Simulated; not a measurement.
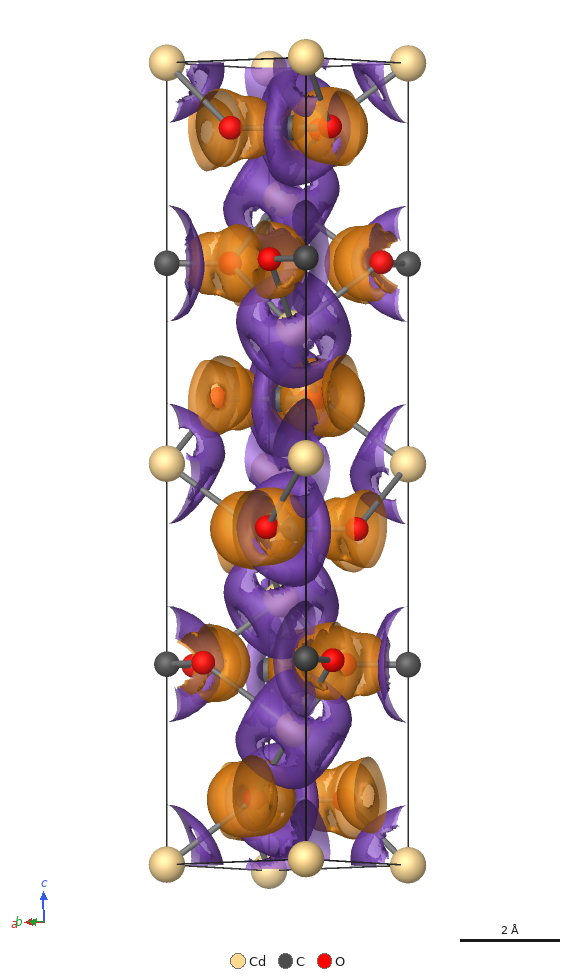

*CdCO₃. Bonding charge density, ρ(crystal) − Σ ρ(neutral atoms): orange surfaces at +0.06 and purple ones at −0.06 e/Å³, in the conventional cell seen at an oblique angle (the regions close to the nuclei are left out). Cores are masked to 0.9 Å (Cd), 0.6 Å (C) and 0.6 Å (O).*

Space group R-3c; the calculation finds a residual pressure of about 6 GPa at this fixed cell.

All numbers below come from an electronic-structure code, DFT PBE, scalar-relativistic, plane waves, PAW.

Core electrons are frozen (PAW), so the fields are smoothed inside the atomic spheres.

Read the map: where is density gained and where lost?

Answer. C–O (1.29 Å): Δρ is +0.61 e/Å³ at the midpoint, where it peaks: bond charge of a polar bond.
- Cd–O (2.29 Å): Δρ is −0.014 e/Å³ at the midpoint, so little or no bond charge builds up halfway.
- Over the whole cell, outside the masked cores, the largest gain lies in the shortest C–O contact, between the masked cores, and the largest loss lies at the edge of the masked core of C.
- In all about 0.26 e an atom is rearranged against the free atoms.
- Bader charges: Cd +1.38, C +2.23 and O −1.20 e.

Metal or insulator at this level?

Answer. It is gapped, with a Kohn–Sham gap of 3.0 eV on the k-point mesh.

The run behind this (10 atoms in its input) took 40 s (wall time) on 2 threads of Arm Neoverse V2, with a peak memory of 0.47 GiB. Command: `dft run input.yaml --threads 2 --pin off --max-ram 4096MiB --backend cpu --events-out ev --progress --plain --runs-dir out`. The host was shared with other jobs. The program was a development build.
